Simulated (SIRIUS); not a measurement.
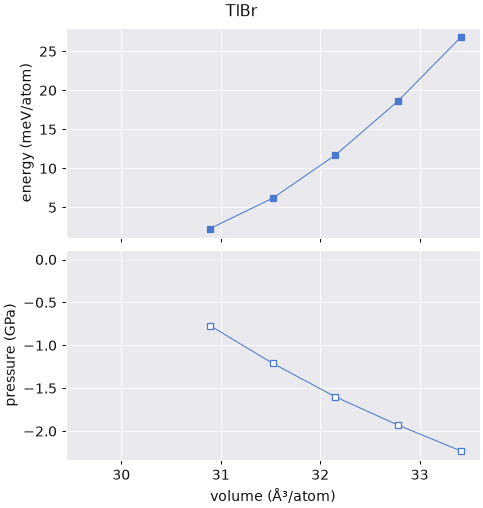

The picture above shows the energy and pressure against volume for TlBr, space group Pm-3m (No. 221).

The given structure:
```xyz
2
Lattice="3.9800 0.0000 0.0000 0.0000 3.9800 0.0000 0.0000 0.0000 3.9800" Properties=species:S:1:pos:R:3 pbc="T T T"
Tl    0.0000    0.0000    0.0000
Br    1.9900    1.9900    1.9900
```

Method: plane-wave DFT, no spin polarisation; energies at scaled volumes of the given cell, shape and fractions fixed, counted from the fit's minimum, third-order Birch-Murnaghan fit (SIRIUS 7.10.0). Level: PBEsol.

```tsv
setting	value
k mesh	7×7×7
occupations	Fermi–Dirac
smearing width	0.05 eV
potentials	dojo sr pbesol 0.4.1 standard
wave cutoff	849.1 eV
density cutoff	3397 eV
```

The points at volume 29.63 Å³/atom and 30.26 Å³/atom are left out of the plot. What values does the calculation give there?

```json
{"volume (Å³/atom)": "29.63", "energy (meV/atom)": "0.31", "pressure (GPa)": "0.30"}
{"volume (Å³/atom)": "30.26", "energy (meV/atom)": "0.25", "pressure (GPa)": "-0.27"}
```

Note: spin-orbit coupling left out, heavy elements.

Run time: the PBEsol equation of state behind this (2 atoms in its input) took 3 min of wall time on one thread of Arm Neoverse V2. The host was shared with other jobs.
